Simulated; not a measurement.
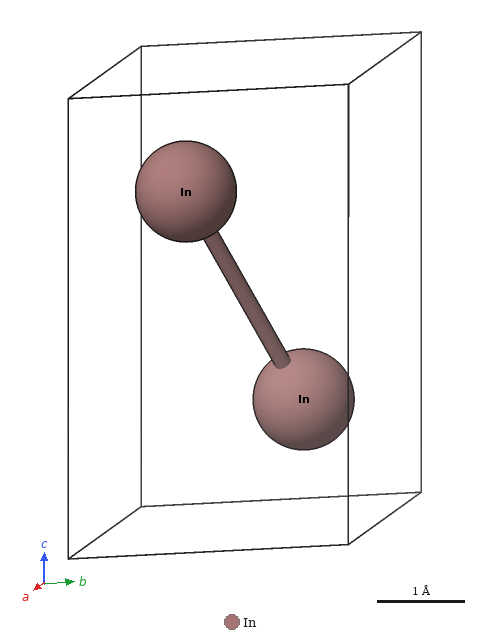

We look at a ball-and-stick model of the crystal slightly off an axis. One conventional unit cell is framed, with atoms on its boundary repeated.

The lattice constants are a = 3.343 Å, b = 3.343 Å, c = 5.388 Å, α = 90.00°, β = 90.00°, γ = 120.00°.

The composition is In.

Question: What space-group symmetry does the structure have?

Answer: P6_3/mmc (No. 194), with In on 2c.

Question: Which known structure type is this?

Answer: Hexagonal close-packed (Mg type).

Question: Describe the bonded network.

Answer: The bonds build a three-dimensional framework.

Its origin is a structure as deposited in the Crystallography Open Database, with elements exchanged, so it need not be a known form of the compound. The geometry comes from a coarse first relaxation with DFT r2SCAN, scalar-relativistic, plane waves, PAW.

The r2SCAN cell relaxation behind this (2 atoms in its input) needed 18 s of wall time on one thread of Arm Neoverse V1, with a peak memory of 0.41 GiB. The host was shared with other jobs. The program was a development build.
